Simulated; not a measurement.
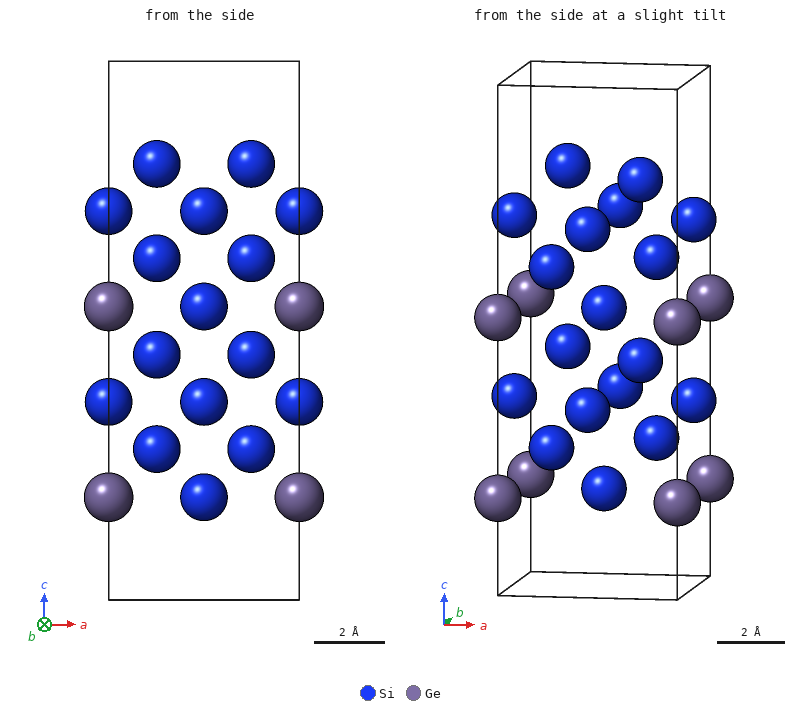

A spheres-only picture of a periodic slab, seen from the side and from the side at a slight tilt. The surface normal points up in side views; the box is the simulation cell.

The cell holds 14 Si, 2 Ge.

Q: Give the termination of both faces.

A: The top face ends in Si, the bottom face in Ge and Si. The faces differ, so the slab can carry a dipole.

Q: What is the thickness of the slab?

A: About 10 Å from the lowest to the highest atom, with about 6 Å of vacuum to the next image.

Q: Give the sequence of planes from the top.

A: Eight planes: Si / Si / Si / SiGe / Si / Si / Si / SiGe.

Provenance: a structure listed in the Materials Project. The crystal was then opened or pressed together across a cut. A calculation with the program used it as input.

Timing: the PBEsol single point behind this (16 atoms in its input) took 33 s on 2 threads of Intel Xeon Platinum 8175M (Skylake/Cascade Lake), with a peak memory of 0.99 GiB. The host was shared with other jobs. The program was a development build.
